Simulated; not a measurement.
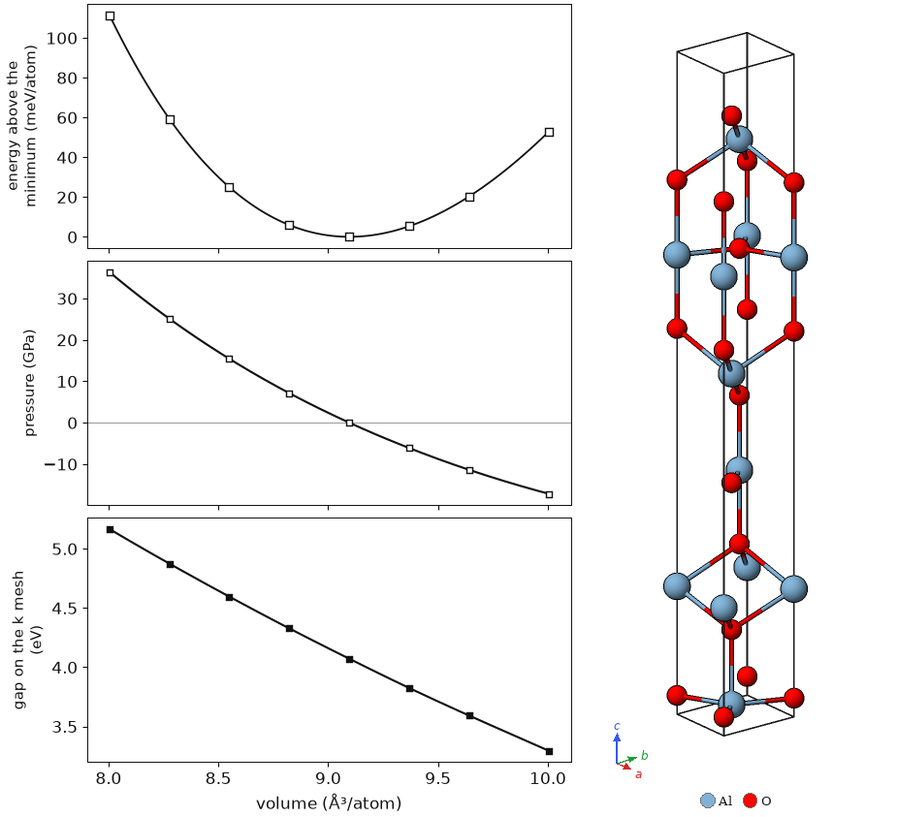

The plot gives the computed energy above the minimum, pressure and gap on the k mesh against volume for Al₂O₃, space group R3m (No. 160). The conventional cell is drawn beside the plot.

The given structure:
```
CELL_PARAMETERS angstrom
1.50784 0.87055 5.77441
-1.50784 0.87055 5.77441
0.00000 -1.74110 5.77441
ATOMIC_POSITIONS crystal
Al 0.80706 0.80706 0.80706
Al 0.30671 0.30671 0.30671
O 0.97180 0.97180 0.97180
O 0.41788 0.41788 0.41788
O 0.19354 0.19354 0.19354
```

How it was computed, with an electronic-structure code: third-order Birch-Murnaghan fit to density functional energies at scaled volumes of the given relaxed cell, shape and atoms relaxed at each volume (as far as symmetry leaves them free); energies count from the fitted minimum; plane waves with PAW datasets, Γ-centred k mesh. Level: PBEsol, no spin polarisation.

- wave cutoff: 420 eV
- k mesh: 12×12×12
- occupations: Gaussian
- smearing width: 0.02 eV

Question: How stiff is the solid, and where is its volume at rest?

Answer: A third-order Birch–Murnaghan fit gives V0 = 9.10 Å³/atom, B0 = 220 GPa and B′ = 4.1.

Question: What does the pressure do across the range?

Answer: It falls from 36.39 GPa at volume 8.004 Å³/atom to −17.18 GPa at 10.005 Å³/atom, and changes sign near 9.10 Å³/atom.

Wall-clock times with 5 atoms in the input, where recorded: PBEsol cell relaxation, 46 s on 4 threads of Arm Neoverse N1; PBEsol fixed-volume relaxation (7 runs), 57 to 97 s each on one thread of Arm Neoverse V1. The times give a sense of scale, and aren't a controlled comparison. The hosts were shared, so the times are rough. The program was a development build.
